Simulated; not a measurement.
Input

```
crystal:
  lattice:
    - [0.0, 1.945, 1.945]
    - [1.945, 0.0, 1.945]
    - [1.945, 1.945, 0.0]
  atoms:
    - { symbol: Os, position: [0.0, 0.0, 0.0] }
basis:
  ecutwfc: 420
kpoints:
  mp_grid: { grid: [24, 24, 24] }
hamiltonian:
  xc: pbesol
scf:
  occupations: { method: gaussian, width: 0.15 }
output:
  forces: true
  stress: true
  eigenvalues: true
  write_density: true
  write_potential: true
  elf: true
  volumetric_format: npy
```

Run with:

```sh
dft run input.yaml --threads 1 --pin off --max-ram 2560MiB --backend cpu --events-out ev --progress --plain --runs-dir out
```

Below, planes, directions and counts refer to the conventional cell (a = 3.89 Å, b = 3.89 Å, c = 3.89 Å, α = 90.00°, β = 90.00°, γ = 90.00°).

Space group Fm-3m; computed pressure about −20 GPa in this cell; computed without spin polarisation.

Level of theory: DFT PBEsol, scalar-relativistic, plane waves, PAW.

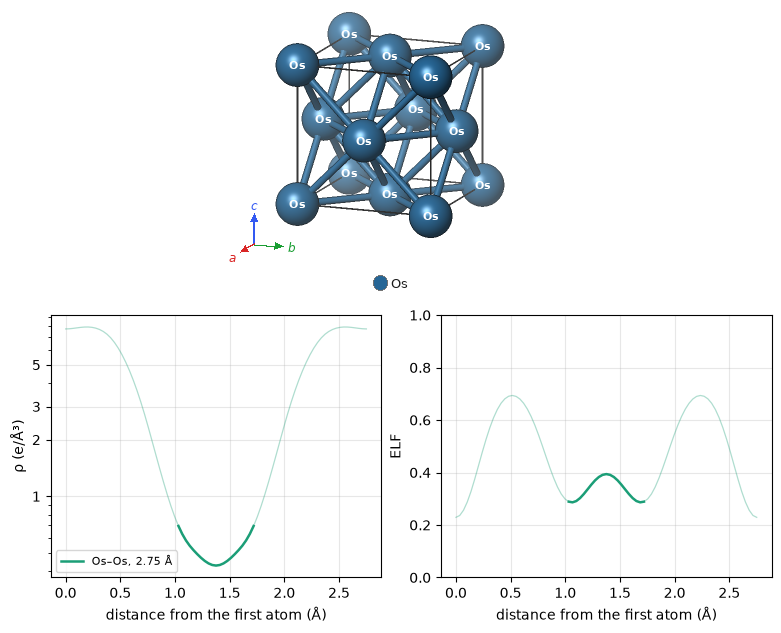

Os. Valence charge density (pseudo) and electron localisation function along straight lines between neighbouring atoms. Thin, pale parts lie inside the atomic spheres. The structure is drawn too.

Core electrons are frozen (PAW), and the valence fields are smoothed inside the atomic spheres.

**What can be read from the curves?**

Os–Os (2.75 Å): ρ is about 0.43 e/Å³ halfway; the ELF is about 0.40 at the midpoint.

Run time: a run of the PBEsol single point behind this needed 5.8 s (wall time) on one thread of Arm Neoverse V1, with a peak memory of 0.34 GiB. The host was shared with other jobs. The program was a development build.
